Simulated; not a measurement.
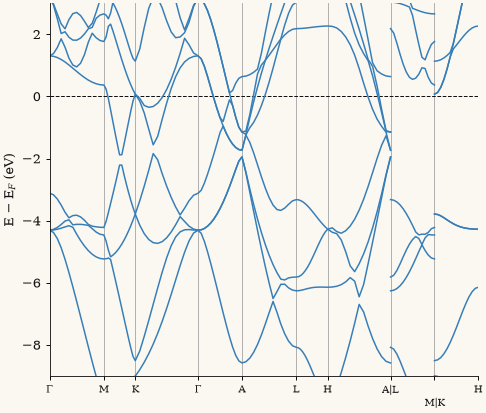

Band structure of AlB2-type NbB$_{2}$, space group P6/mmm (No. 191), 3 atoms in the cell (a = 3.086 Å, c = 3.306 Å (hexagonal axes)). Computed with an electronic-structure code: LDA, built-in PAW, no spin polarisation, no spin-orbit coupling, 10×10×8 k mesh, 420 eV cutoff, Fermi-Dirac smearing of 0.05 eV. Energies are counted from the Fermi level.

A metal: bands cross the Fermi level along this path. At H the nearest levels lie 4.28 eV below and 2.27 eV above the Fermi level.

The PAW data sets were made with another functional. The cell is at −5 GPa in this functional. Bands are joined in order of energy, so crossings between the computed points show as kinks or gaps.

The LDA band structure behind this (3 atoms in its input) needed 1.2 s on 2 threads of Intel Xeon Platinum 8375C (Ice Lake), with a peak memory of 0.36 GiB. The host was shared with other jobs. The program was a development build.
